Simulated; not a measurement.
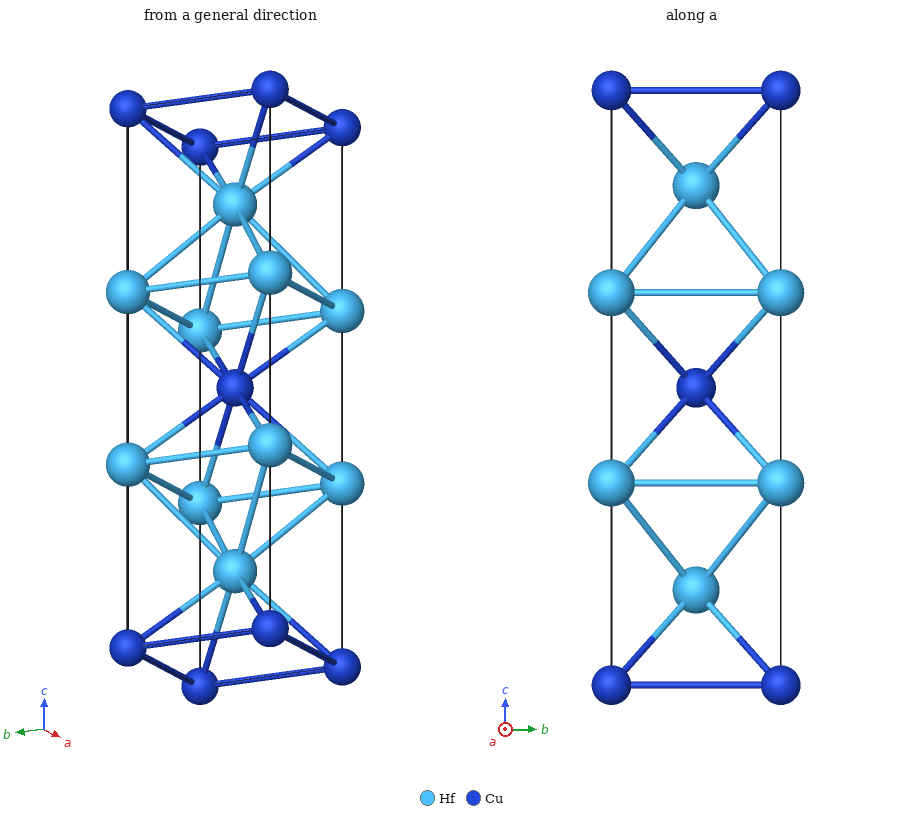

An orthographic ball-and-stick view of the structure, from a general direction and along the a axis. The lines enclose the conventional unit cell; boundary atoms appear with their images.

Edges and angles: a = 3.170 Å, b = 3.170 Å, c = 11.133 Å, α = 90.00°, β = 90.00°, γ = 90.00°.

**What composition does the cell have?**

Hf2Cu. The cell holds 4 Hf, 2 Cu, counting shared atoms by their share.

**State the lattice type.**

Body-centred tetragonal.

**What is the Hermann-Mauguin symbol of the space group?**

I4/mmm (No. 139), with Hf on 4e and Cu on 2a.

The initial geometry was a structure based on an entry of the Crystallography Open Database. Earlier steps of the study may have refined or changed the cell and positions. An electronic-structure calculation with the program was run on it.

At this level of theory the cell isn't at rest (forces up to 0.7 eV/Å), so its distances can differ from those at equilibrium, the more so the softer the solid.

Run time: a run of the PBE single point behind this (3 atoms in its input) took 5.1 s of wall time on one thread of Intel Xeon Platinum 8488C (Sapphire Rapids). The host was shared, so the time is rough. The program was a development build.
